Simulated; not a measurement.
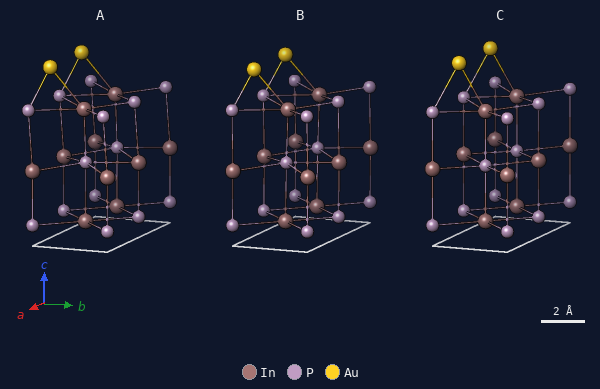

3 geometries from one constrained relaxation of a slab of composition In3P3Au (cut from the Fm-3m phase), in shuffled order. Style: ball-and-stick. Shown: the 2 × 1 repeat of the cell, outlined in the plane, without the vacuum, slightly off an axis.

Case: Au put at a bridge In-P site. The slab is the (1 0 0) face of InP with Au on it. 2 atoms are held fixed.

These are results of DFT PBEsol, scalar-relativistic, plane waves, PAW, not measurements. Set-up: plane-wave cutoff 420 eV; k-point mesh 8 × 8 × 1; occupations gaussian; smearing width 0.1 eV; no spin polarisation; dipole correction; atoms relaxed in a fixed cell; force threshold 0.03 eV/Å; at most 70 steps.

> Put them in the order of the run, from the start to the converged end.

C, B, A. They are steps 0, 2, 6, at +0.382 eV per cell of the calculation, +72.1 meV per cell of the calculation relative to the last. After 6 geometry steps the energy has fallen by 0.382 eV per cell of the calculation. The largest force component goes from 1.2 to 0.011 eV/Å. The Au atom moves most: 0.48 Å at 70° to the normal (−c side). Largest moves by element: Au 0.48 Å, P 0.24 Å, In 0.13 Å. The cell stays as it was. Some distances before and after: Au–P 2.657 → 2.310 Å, In–P 2.755 → 2.975 Å, In–P 2.686 → 2.854 Å, In–P 2.734 → 2.601 Å. Bond angles that change, for instance: P–In–P 91.1° → 81.1°, P–In–Au 116.1° → 125.6°, In–P–In 88.9° → 96.8°.

Limits of the set-up: the periodic images lie only 3.9 Å apart, so the values are limited by the cell's size.

Run time: the PBEsol relaxation behind this (7 atoms in its input) took 2 min (wall time) on 2 threads of Intel Xeon Platinum 8259CL (Skylake/Cascade Lake), with a peak memory of 0.83 GiB. Launch command: `dft run input.yaml --threads 2 --pin off --max-ram 5120MiB --backend cpu --events-out ev --progress --plain --runs-dir out`. The host was shared, so the time is rough. The program was a development build.
